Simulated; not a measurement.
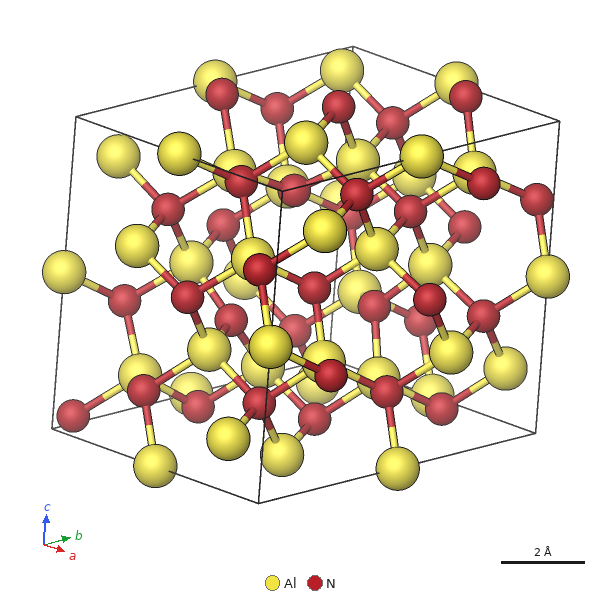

Structure drawing (ball-and-stick), viewed from a general direction. Lines trace the edges of the supercell. The host is AlN, in a cell of 48 sites, and the cell carries a charge of -3.

**What imperfection does the supercell contain?**

An aluminium vacancy. Around the empty site lie four N at about 2.1 to 2.2 Å.

Method used: DFT PBE, scalar-relativistic, plane waves, PAW. It ran with an energy cutoff of 420 eV, 2×2×2 k-mesh, Gaussian smearing of 0.01 eV, collinear spins.

**Does the defect leave unpaired spin?**

No net moment in this solution.

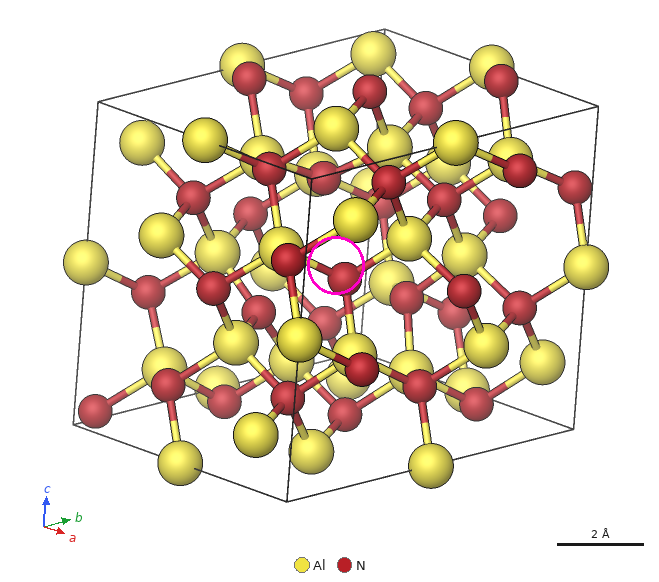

The same cell with a ring at the defect's site.

The atoms were relaxed in the host's cell with the program, DFT PBE, scalar-relativistic, plane waves, PAW.

Timing: a run of the PBE relaxation behind this (47 atoms in its input) took 74 s of wall time on 4 threads of Arm Neoverse V2, with a peak memory of 1.6 GiB. The machine was shared with other jobs. The program was a development build.
